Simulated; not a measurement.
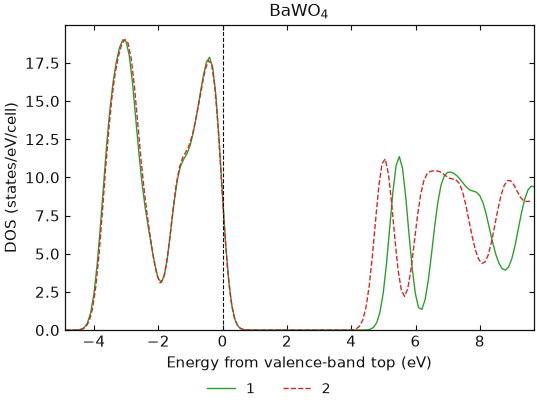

Total densities of states of BaWO4, space group I4_1/a, 12 atoms in the primitive cell (a = 5.667 Å, c = 12.739 Å (tetragonal axes)), by two methods on the same cell. The DOS curves are built from the levels of the k mesh with Gaussians 0.55 eV wide, which also blur the band edges; ripples of that width can come from the mesh. Each is counted from its own valence-band top.

Question: Which curve is which? The methods: r2SCAN, PBEsol.

Answer: 1 is r2SCAN; 2 is PBEsol. r2SCAN gives a gap of 5.16 eV and PBEsol gives a gap of 4.67 eV.

Settings. r2SCAN: built-in PAW, no spin polarisation, no spin-orbit coupling, 7×7×7 k mesh, 500 eV cutoff, Fermi-Dirac smearing of 0.05 eV. PBEsol: built-in PAW, no spin polarisation, no spin-orbit coupling, 7×7×7 k mesh, 420 eV cutoff, Fermi-Dirac smearing of 0.05 eV.

Gaps are the smallest over all k points computed. Spin-orbit coupling is left out, which matters for W. The PAW data sets were made with another functional. LDA, GGA and most meta-GGA functionals understate gaps. The cell is a database's computed one.

Wall time of the runs with 12 atoms in the input: PBEsol band structure, 45 s on 4 threads of Arm Neoverse V1; r2SCAN band structure, 62 s on 4 threads of Intel Xeon Platinum 8259CL (Skylake/Cascade Lake). This isn't a like-for-like benchmark. The hosts were shared with other jobs. The program was a development build.
